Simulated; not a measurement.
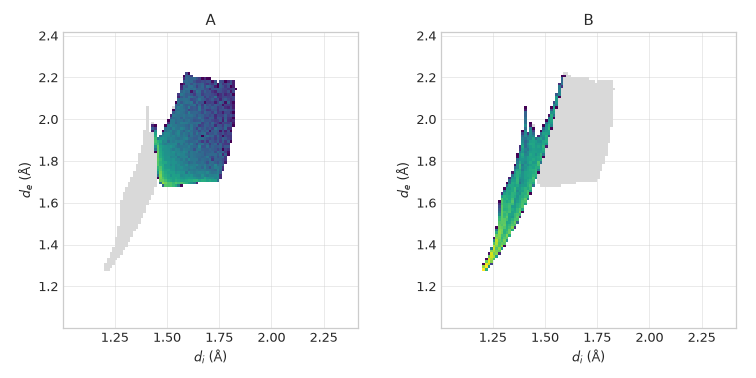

Fingerprint plots of the Hirshfeld surface computed for one Si2 unit (covalently bonded non-metal atoms) in LaMn2Si2 in space group I4/mmm, each panel colouring one kind of contact over the whole plot in grey. The kinds are Si···La, Si···Mn, in shuffled order.

The surface is where the fragment's share of the procrystal density (the sum of the densities of spherically averaged neutral Hartree-Fock atoms) equals one half. d_i and d_e are the distances from the surface to the nearest nucleus inside and outside. From Rb on the atoms have core potentials, so only their outer electrons count.

The cell is taken from a calculation's input that goes back to an entry of the Crystallography Open Database (an earlier step may have relaxed or displaced it).

Space group I4/mmm (No. 139). a = 4.114 Å, b = 4.114 Å, c = 10.611 Å, α = 90.00°, β = 90.00°, γ = 90.00°
```json
{"atom": "La", "site": "2a", "symmetry": "4/mmm", "x": "0.0000", "y": "0.0000", "z": "0.0000"}
{"atom": "Mn", "site": "4d", "symmetry": "-4m2", "x": "0.0000", "y": "0.5000", "z": "0.2500"}
{"atom": "Si", "site": "4e", "symmetry": "4mm", "x": "0.0000", "y": "0.0000", "z": "0.3810"}
```

Which panel shows which contact, and what share of the surface does each take?

Answer. A: Si···La, 37 % of the area, smallest d_i + d_e about 3.2 Å. B: Si···Mn, 63 % of the area, smallest d_i + d_e about 2.5 Å.

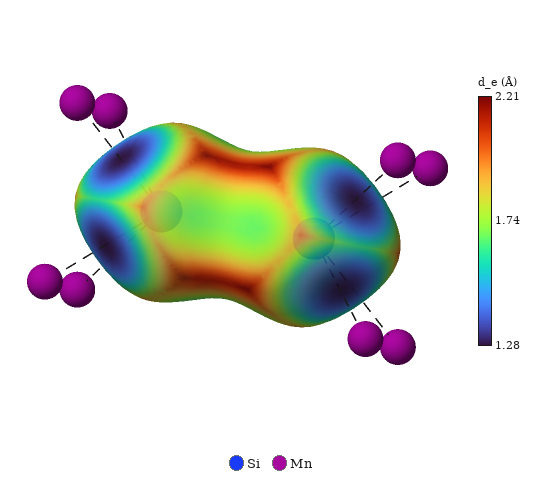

Hirshfeld surface computed for one Si2 unit (covalently bonded non-metal atoms) in LaMn₂Si₂ (I4/mmm, No. 139), coloured by d_e. Dashed lines lead to the closest neighbours outside.

Timing: the calculation behind this (5 atoms in its input) took 7.7 min (wall time) on 2 threads (processor not recorded). The program was a development build.
